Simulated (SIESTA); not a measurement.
## K$_{2}$Se: 7 runs along one coordinate

System: K$_{2}$Se (Fm-3m, 3 atoms in the cell).
Method: Kohn-Sham DFT of a periodic cell, PBE, PseudoDojo 0.4 standard, converted to PSML, no spin polarisation (SIESTA 5.4.2).

The 7 runs differ only in the geometry, by an even scaling of the cell at fixed fractional positions. The structure derives from an entry of the Crystallography Open Database.

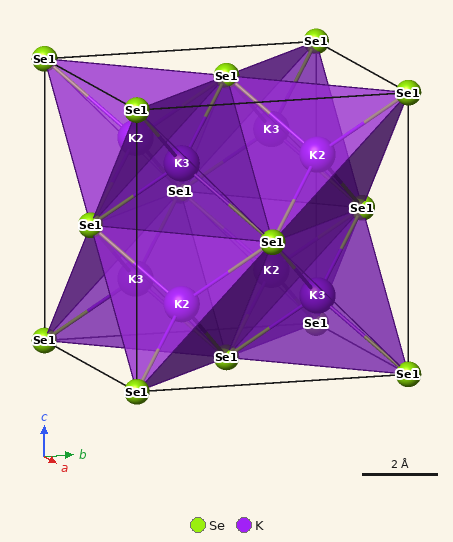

Figure 1. The structure of run 4 (polyhedral view of the cell 4 times as large as that of the calculation, set on its symmetry axes, seen slightly off an axis; polyhedra are completed across the faces of the cell; atoms are numbered from 1 in the order of the input).

### Input of run 4
```
SystemName                      K2Se
SystemLabel                     K2Se
NumberOfSpecies                 2
NumberOfAtoms                   3
%block ChemicalSpeciesLabel
  1  34 Se
  2  19 K
%endblock ChemicalSpeciesLabel

LatticeConstant                 1.0 Ang
%block LatticeVectors
     0.0000000000     3.8380000000     3.8380000000
     3.8380000000     0.0000000000     3.8380000000
     3.8380000000     3.8380000000     0.0000000000
%endblock LatticeVectors
AtomicCoordinatesFormat         Ang
%block AtomicCoordinatesAndAtomicSpecies
     0.0000000000     0.0000000000     0.0000000000  1
     5.7570000000     5.7570000000     5.7570000000  2
     1.9190000000     1.9190000000     1.9190000000  2
%endblock AtomicCoordinatesAndAtomicSpecies

%block kgrid.MonkhorstPack
    6   0   0  0.0
    0   6   0  0.0
    0   0   6  0.0
%endblock kgrid.MonkhorstPack
XC.Functional                   GGA
XC.Authors                      PBE
PAO.BasisSize                   DZP
PAO.EnergyShift                 0.002 Ry
Mesh.Cutoff                     800 Ry
OccupationFunction              FD
ElectronicTemperature           0.05 eV
MaxSCFIterations                120
SCF.MustConverge                false
SCF.Mixer.Method                Pulay
SCF.Mixer.Weight                0.25
SCF.Mixer.History               8
SCF.DM.Tolerance                5.0e-05
SCF.H.Tolerance                 1.0e-03 eV
WriteForces                     true
Charge.Mulliken                 end
%block PAO.Basis
  K 5
  n=3 0 1
    4.024
  n=4 0 2
    9.500 0.000
  n=3 1 1
    4.801
  n=4 1 1
    9.500
  n=3 2 1
    7.000
%endblock PAO.Basis
```

Command:
```bash
siesta K2Se.fdf > K2Se.out 2>&1
```

Run 6 differs from it as follows:
```diff
-     0.0000000000     3.8380000000     3.8380000000
-     3.8380000000     0.0000000000     3.8380000000
-     3.8380000000     3.8380000000     0.0000000000
+     0.0000000000     3.8885057919     3.8885057919
+     3.8885057919     0.0000000000     3.8885057919
+     3.8885057919     3.8885057919     0.0000000000
-     5.7570000000     5.7570000000     5.7570000000  2
-     1.9190000000     1.9190000000     1.9190000000  2
+     5.8327586878     5.8327586878     5.8327586878  2
+     1.9442528960     1.9442528960     1.9442528960  2
```

### Results, with one run withheld

| run | volume per atom (Å³) | free energy per atom, from the lowest run given (meV) | pressure (GPa) | gap on the mesh (eV) |
| --- | --- | --- | --- | --- |
| 1 | 35.428 | 20.20 | 1.96 | 2.36 |
| 2 | 36.182 | 12.14 | 1.48 | 2.31 |
| 3 | 36.936 | 6.21 | 1.05 | 2.26 |
| 4 | 37.690 | 2.24 | 0.65 | 2.21 |
| 5 | 38.444 | 0.00 | 0.30 | 2.16 |
| 6 | 39.197 | ? | ? | ? |
| 7 | 39.951 | 0.33 | −0.33 | 2.07 |

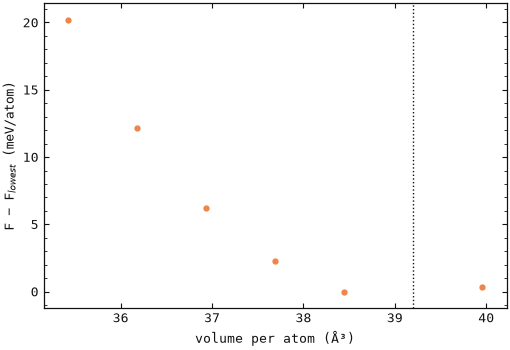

Figure 2. Free energy per atom of the runs given; the dotted line marks run 6.

What should run 6 give?

A cubic polynomial in V^(−2/3) (the Birch–Murnaghan form), fitted to the 6 runs given, misses them by at most 0.02 meV per atom. With x = V^(−2/3) − 0.08943 Å⁻², it reads F = 3.5813 + 3152.6 x + 5.9204e+05 x² − 1.6172e+06 x³ (meV per atom). At run 6 it gives −0.57 meV per atom, and the run itself gives −0.58. The slope of the fit gives a pressure −dF/dV of −0.04 GPa there, and the run prints −0.04 GPa. The fit has its minimum at 39.107 Å³ per atom, where V d²F/dV² gives 16.6 GPa: the bulk modulus at this level, since symmetry fixes the shape and the positions. The gap on the mesh goes, without turning, from 2.36 eV in run 1 to 2.07 eV in run 7; run 6 has 2.11 eV. These are gaps of this functional on this mesh, which can miss the band edges; they aren't the measured gap.

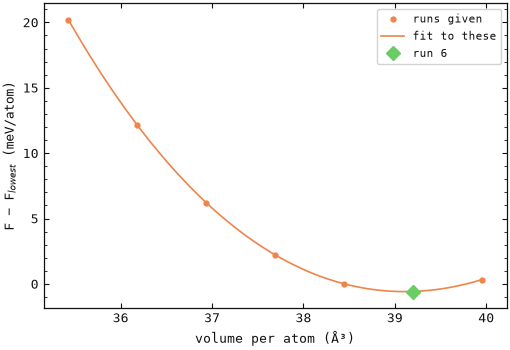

Figure 3. The fit and the withheld run.

### Some lines of the output (run 6)
```
[...]
outcell: Cell volume (Ang**3)        :    117.5921
stepf: Fermi-Dirac step function
siesta: Etot    =     -4936.209556
siesta: FreeEng =     -4936.209556
        iscf     Eharris(eV)        E_KS(eV)     FreeEng(eV)     dDmax    Ef(eV) dHmax(eV)
siesta: E_KS(eV) =            -4937.4368
siesta: E_KS - E_eggbox =     -4937.4368
siesta: Etot    =     -4937.436839
siesta: FreeEng =     -4937.436839
siesta:         Fermi =      -4.601650
siesta: Cell volume =        117.592127 Ang**3
    Orbital volume contribution        =           4.879125 eV
```

Notes: Points of doubt noted for this run: mulliken charges of long orbitals. With a small basis of atomic orbitals these values can differ much from converged plane-wave results.

Cost: 7 timed runs behind this (PBE single point; inputs of 3 atoms) took 50 to 60 s of wall time each (median 54 s), on one thread of Arm Neoverse V1. The hosts were shared with other jobs, which can slow a run.
